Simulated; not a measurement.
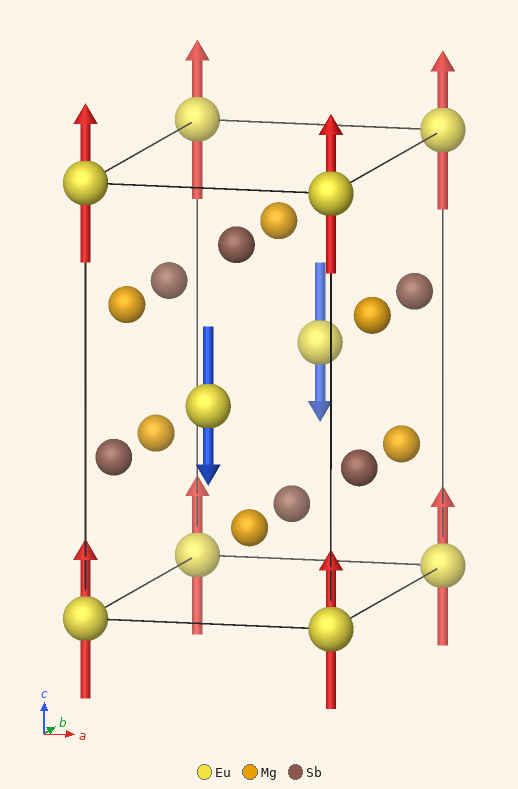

View slightly off an axis, drawn as a spheres-only model. The edges of the cell (the run's own, in a reduced setting) are marked. Arrows are the site magnetic moments above 0.25 μB; longer means larger, and red and blue are up and down (without spin-orbit coupling the axis itself is arbitrary).

This is a metastable state, 2 meV/atom above the lowest found for EuMg2Sb2. Level of theory and settings: DFT, PAW plane waves, PBE, plane-wave cutoff 420 eV, k-points about 0.27 Å⁻¹ apart, Fermi-Dirac smearing of 0.1 eV, collinear spins.

Characterise the magnetic order.

Antiferromagnetic (within this cell). Site moments: 1 Eu +6.8 μB and 1 Eu −6.8 μB. The net spin moment of the whole cell is 0.0 μB.

Shown is a structure as deposited in the Crystallography Open Database, scaled to 98.7 % of the listed volume, as it stood before any relaxation. A calculation with the program used it as input.

The run behind this (10 atoms in its input) took 2.6 min of wall time on 2 threads (processor not recorded). The program was a development build.
